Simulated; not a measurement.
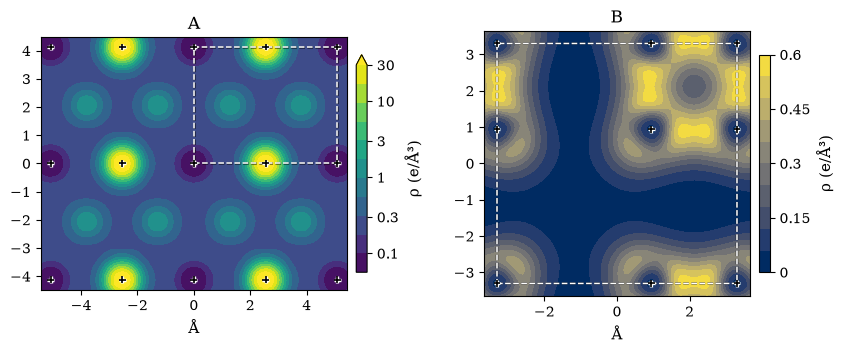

The valence pseudo-density of 2 systems, each on a plane through atoms (crosses mark nuclei in the plane).

Theory: DFT LDA, scalar-relativistic, plane waves, PAW.

System 1: Si, the (001) plane of the conventional cell. Space group I4/mmm; a cell that goes back to a database of computed crystals (as listed there, or changed since), not necessarily the ambient phase.

System 2: AlCu₃, the (100) plane of the conventional cell. Space group P6₃/mmc; a cell that goes back to a database of computed crystals (as listed there, or changed since), not necessarily the ambient phase; computed without spin polarisation.

```yaml
crystal:
  lattice:
    - [5.08051, 0.00000, 0.00000]
    - [-2.54025, 4.39985, 0.00000]
    - [0.00000, 0.00000, 4.12978]
  atoms:
    - { symbol: Al, position: [0.66667, 0.33333, 0.25000] }
    - { symbol: Al, position: [0.33333, 0.66667, 0.75000] }
    - { symbol: Cu, position: [0.33036, 0.16518, 0.75000] }
    - { symbol: Cu, position: [0.83482, 0.16518, 0.75000] }
    - { symbol: Cu, position: [0.83482, 0.66964, 0.75000] }
    - { symbol: Cu, position: [0.66964, 0.83482, 0.25000] }
    - { symbol: Cu, position: [0.16518, 0.83482, 0.25000] }
    - { symbol: Cu, position: [0.16518, 0.33036, 0.25000] }
```

> Match each panel to its system.

Panel A is system 2, AlCu₃: the plane holds Al and Cu. Al–Cu (2.54 Å): ρ is about 0.29 e/Å³ halfway, with its minimum of 0.23 e/Å³ about 1.0 Å from Al. Panel B is system 1, Si: the plane holds Si.

Of two timed runs behind this (LDA cell relaxation; inputs of 4 to 8 atoms), the shorter took 1.9 min of wall time and the longer 2.9 min, on 2 threads of Intel Xeon Platinum 8259CL (Skylake/Cascade Lake) or virtual AMD Turin (Zen 5). Launch command of the longer: `dft run input.yaml --threads 2 --pin off --max-ram 5120MiB --backend cpu --events-out ev --progress --plain --runs-dir out`. The hosts were shared, so the times are rough. The program was a development build.
